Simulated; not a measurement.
# Two runs on HfN

System: HfN (4 atoms in the cell).
Method of the first run: DFT PBEsol, scalar-relativistic, plane waves, PAW, no spin polarisation.

The structure derives from a Materials Project entry. Text and figures count atoms from 1; the logs count them from 0 in places.

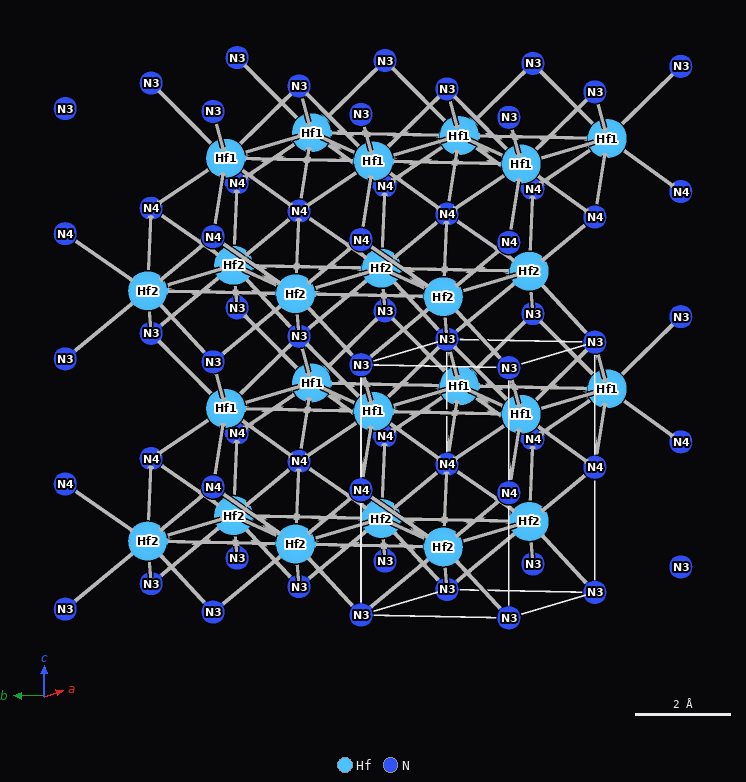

Fig. 1: The structure (ball-and-stick view of the cell of the calculation, repeated 2 × 3 × 2, seen at an oblique angle; atoms are numbered from 1 in the order of the input). An atom can appear more than once, as a periodic image.

Input, the first run:
```yaml
crystal:
  lattice:
    - [3.1277073108, 0.0, 0.0]
    - [-1.5638536554, 2.7086739867, 0.0]
    - [0.0, 0.0, 5.3909359352]
  atoms:
    - { symbol: Hf, position: [0.5947289891, 0.2613956558, 0.75] }
    - { symbol: Hf, position: [0.2613956558, 0.5947289891, 0.25] }
    - { symbol: "N", position: [0.0, 0.0, 0.0] }
    - { symbol: "N", position: [0.0, 0.0, 0.5] }
basis:
  ecutwfc: 420
kpoints:
  mp_grid: { grid: [18, 18, 10] }
hamiltonian:
  xc: pbesol
scf:
  occupations: { method: gaussian, width: 0.15 }
output:
  forces: true
  stress: true
  eigenvalues: true
```

Launched with:
```bash
dft run input.yaml --threads 1 --pin off --max-ram 2560MiB --backend cpu --events-out ev --progress --plain --runs-dir out
```

Hardware: 1 thread of Intel Xeon @ 2.90GHz (Ice Lake), 192 GiB of memory available, shared host.

Output, shortened to warnings, some set-up lines, iterations and results (the first run):
```
Basis set: ecut = 420 eV, 895 PW (Γ), exchange–correlation on 48×48×80 points (8 copies of the dense FFT grid, shifted against one another)
Symmetry: 4 space group operations
k-points: 546 of 3240 (time reversal used)
Initial density: superposition of atomic densities (neutral atoms: chi_scale 0, normalization atom), corrected by the library's trained network
[...]
SCF iter   1: F=—  HF=-31959.877541 eV  |F-HF|=—  |Δ(HF+E_count)|=         —  Δρ=8.97e-3  dr2=2.81e-2  ethr=1.77e-3  ⟨swp⟩=4.9  Hψ=66042  notcnv=0  defer=4
SCF iter   2: F=—  HF=-31959.871878 eV  |F-HF|=—  |Δ(HF+E_count)|=   5.66e-3  Δρ=3.37e-3  dr2=3.18e-3  ethr=4.53e-5  ⟨swp⟩=2.0  Hψ=28668  notcnv=0  defer=4
SCF iter   3: F=—  HF=-31959.871744 eV  |F-HF|=—  |Δ(HF+E_count)|=   1.34e-4  Δρ=1.28e-3  dr2=5.77e-4  ethr=5.12e-6  ⟨swp⟩=2.0  Hψ=28695  notcnv=0  defer=4
SCF iter   4: F=—  HF=-31959.871707 eV  |F-HF|=—  |Δ(HF+E_count)|=   3.63e-5  Δρ=2.53e-4  dr2=3.27e-5  ethr=9.31e-7  ⟨swp⟩=2.0  Hψ=32491  notcnv=0  defer=4
SCF iter   5: F=—  HF=-31959.871686 eV  |F-HF|=—  |Δ(HF+E_count)|=   2.12e-5  Δρ=1.89e-4  dr2=1.34e-5  ethr=5.28e-8  ⟨swp⟩=2.1  Hψ=37053  notcnv=0  defer=4
SCF iter   6: F=—  HF=-31959.871681 eV  |F-HF|=—  |Δ(HF+E_count)|=   4.75e-6  Δρ=5.18e-5  dr2=1.16e-6  ethr=2.16e-8  ⟨swp⟩=2.0  Hψ=34934  notcnv=0  defer=4
SCF iter   7: F=-31959.871681 eV  HF=-31959.871681 eV  |F-HF|=4.12e-8  |Δ(HF+E_count)|=   5.67e-7  Δρ=9.46e-6  dr2=4.34e-8  ethr=1.61e-10  ⟨swp⟩=8.2  Hψ=115959  notcnv=0
SCF 1 converged in 7 iterations: F = -31959.871681 eV  dr2 = 4.34e-8
SCF converged after 7 iterations
Free energy (F): -31959.871681 eV
Harris-Foulkes:  -31959.871681 eV  (|F-HF|=4.12e-8)
Internal energy: -31959.862876 eV  (E = F + TS)
E sigma→0 (E₀):  -31959.867278 eV
Entropy (-TS):   -0.008805 eV (-2.201 meV/atom)
Fermi energy:    23.475804 eV
--- Per-component energies (eV) ---
  E_band       = 370.401921
  E_kinetic    = 1117.601604
  E_local      = -9436.500600  (includes V_loc(G=0)·N_el)
  E_nonlocal   = -2384.294187
  E_hartree    = 4482.020755
  E_xc         = -718.783970
  E_vxc        = -689.973698  (∫ρ·V_xc dr)
  E_paw        = -13860.446897  (= ΣΔE_a)
  E_vpaw       = 2799.535726  (= ΣTr[D̂ρ^β])
  E_aug_tail   = 0.000185  (compensation charges beyond the density's cutoff)
  E_ewald      = -11162.018147
  E_core_change = 2.558381  (= ΣΔE_core)
  E_smearing   = -0.008805  (= −TS)
  E_closure    = -0.000000  (closes the sum)
  Σ components = -31959.871681   (vs F -31959.871681, Δ=0.00e0)
--- Forces (eV/Å), atoms counted from 1 ---
  atom   1  Hf     1.31456207     2.03732538    -0.00000000
  atom   2  Hf     1.10709450     2.15710684    -0.00000000
  atom   3  N     -1.21084221    -2.09724022     0.00000000
  atom   4  N     -1.21084221    -2.09724022     0.00000000
  max |Σ_I F_I| component: 4.82e-5 eV/Å
--- Stress (GPa, compression-positive) ---
        5.201346       1.204136      -0.000000
        1.204136       6.591762      -0.000000
       -0.000000      -0.000000       7.917256
  P = ⅓ Tr σ = 6.5701 GPa (65.701 kbar)
```

For the second run the input was changed thus:
```diff
-    - { symbol: Hf, position: [0.5947289891, 0.2613956558, 0.75] }
-    - { symbol: Hf, position: [0.2613956558, 0.5947289891, 0.25] }
+    - { symbol: Hf, position: [0.7625835701, 0.4292502367, 0.75] }
+    - { symbol: Hf, position: [0.4292502367, 0.7625835701, 0.25] }
```

What does this change do to the results?

With the same functional and potentials, the second run lies 107.7 meV per atom higher. The pressure goes from 6.57 to 11.79 GPa. The largest force goes from 2.425 to 3.332 eV/Å. The number of SCF iterations is the same.

Output, shortened to warnings, some set-up lines, iterations and results (the second run):
```
Basis set: ecut = 420 eV, 895 PW (Γ), exchange–correlation on 48×48×80 points (8 copies of the dense FFT grid, shifted against one another)
Symmetry: 4 space group operations
k-points: 546 of 3240 (time reversal used)
Initial density: superposition of atomic densities (neutral atoms: chi_scale 0, normalization atom), corrected by the library's trained network
[...]
SCF iter   1: F=—  HF=-31959.446950 eV  |F-HF|=—  |Δ(HF+E_count)|=         —  Δρ=9.31e-3  dr2=2.92e-2  ethr=1.77e-3  ⟨swp⟩=4.9  Hψ=66341  notcnv=0  defer=3
SCF iter   2: F=—  HF=-31959.441228 eV  |F-HF|=—  |Δ(HF+E_count)|=   5.72e-3  Δρ=3.54e-3  dr2=3.50e-3  ethr=4.71e-5  ⟨swp⟩=2.0  Hψ=28869  notcnv=0  defer=4
SCF iter   3: F=—  HF=-31959.441109 eV  |F-HF|=—  |Δ(HF+E_count)|=   1.19e-4  Δρ=1.36e-3  dr2=6.73e-4  ethr=5.65e-6  ⟨swp⟩=2.0  Hψ=27323  notcnv=0  defer=4
SCF iter   4: F=—  HF=-31959.441083 eV  |F-HF|=—  |Δ(HF+E_count)|=   2.66e-5  Δρ=3.40e-4  dr2=5.41e-5  ethr=1.09e-6  ⟨swp⟩=2.0  Hψ=32541  notcnv=0  defer=4
SCF iter   5: F=—  HF=-31959.441016 eV  |F-HF|=—  |Δ(HF+E_count)|=   6.70e-5  Δρ=2.11e-4  dr2=1.54e-5  ethr=8.72e-8  ⟨swp⟩=2.1  Hψ=36958  notcnv=0  defer=4
SCF iter   6: F=—  HF=-31959.441016 eV  |F-HF|=—  |Δ(HF+E_count)|=   3.29e-7  Δρ=3.96e-5  dr2=6.14e-7  ethr=2.48e-8  ⟨swp⟩=2.1  Hψ=35649  notcnv=0  defer=4
SCF iter   7: F=-31959.441016 eV  HF=-31959.441016 eV  |F-HF|=1.53e-8  |Δ(HF+E_count)|=   2.74e-7  Δρ=8.39e-6  dr2=3.04e-8  ethr=1.61e-10  ⟨swp⟩=9.8  Hψ=111809  notcnv=0
SCF 1 converged in 7 iterations: F = -31959.441016 eV  dr2 = 3.04e-8
SCF converged after 7 iterations
Free energy (F): -31959.441016 eV
Harris-Foulkes:  -31959.441016 eV  (|F-HF|=1.53e-8)
Internal energy: -31959.432443 eV  (E = F + TS)
E sigma→0 (E₀):  -31959.436729 eV
Entropy (-TS):   -0.008573 eV (-2.143 meV/atom)
Fermi energy:    23.419621 eV
--- Per-component energies (eV) ---
  E_band       = 370.930357
  E_kinetic    = 1119.983493
  E_local      = -9463.438765  (includes V_loc(G=0)·N_el)
  E_nonlocal   = -2383.661221
  E_hartree    = 4495.382739
  E_xc         = -719.361672
  E_vxc        = -690.700221  (∫ρ·V_xc dr)
  E_paw        = -13861.185389  (= ΣΔE_a)
  E_vpaw       = 2797.997526  (= ΣTr[D̂ρ^β])
  E_aug_tail   = 0.000187  (compensation charges beyond the density's cutoff)
  E_ewald      = -11149.710197
  E_core_change = 2.558381  (= ΣΔE_core)
  E_smearing   = -0.008573  (= −TS)
  E_closure    = -0.000000  (closes the sum)
  Σ components = -31959.441016   (vs F -31959.441016, Δ=0.00e0)
--- Forces (eV/Å), atoms counted from 1 ---
  atom   1  Hf    -1.43974552    -3.00468431     0.00000000
  atom   2  Hf    -1.88226019    -2.74919835     0.00000000
  atom   3  N      1.66100650     2.87694766    -0.00000000
  atom   4  N      1.66100650     2.87694766    -0.00000000
  max |Σ_I F_I| component: 1.27e-5 eV/Å
--- Stress (GPa, compression-positive) ---
        9.221651       2.088321      -0.000000
        2.088321      11.633036      -0.000000
       -0.000000      -0.000000      14.520725
  P = ⅓ Tr σ = 11.7918 GPa (117.918 kbar)
```

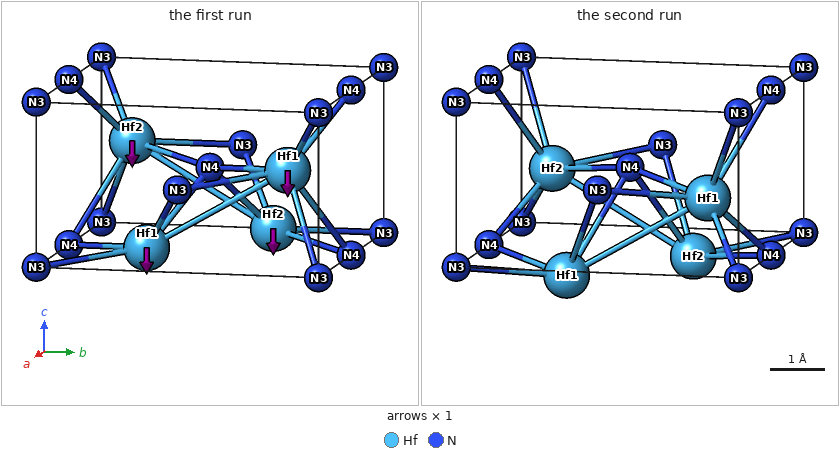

Fig. 2: The two input geometries at one scale (ball-and-stick view of the cell 2 times as large as that of the calculation, set on its symmetry axes, seen slightly off an axis). The pink arrows on the first give the shifts of the atoms relative to the cell, at true length. The largest moves, 0.52 Å, are those of Hf1 and Hf2. N stays in place. The cell stays as it was. Among the contacts that change: Hf1–N3 2.103 → 2.471 Å.

The two runs side by side:

| quantity | the first run | the second run |
| --- | --- | --- |
| outcome | converged | converged |
| free energy per atom (eV) | −7989.9679 | −7989.8603 |
| energy per atom, smearing taken to zero (eV) | −7989.9668 | −7989.8592 |
| gap on the mesh (eV) | 0.00 | 0.00 |
| pressure (GPa) | 6.57 | 11.79 |
| largest force (eV/Å) | 2.425 | 3.332 |
| SCF iterations | 7 | 7 |
| irreducible k-points | 546 | 546 |
| plane waves at Γ | 895 | 895 |
| wall time (shared host) | 69 s | 68 s |

For both runs: Spin–orbit coupling is left out, which matters for Hf. For the first run: The cell is under a pressure of 6.6 GPa at this level, so it is not at its volume of zero pressure. For the second run: The cell is under a pressure of 11.8 GPa at this level, so it is not at its volume of zero pressure.
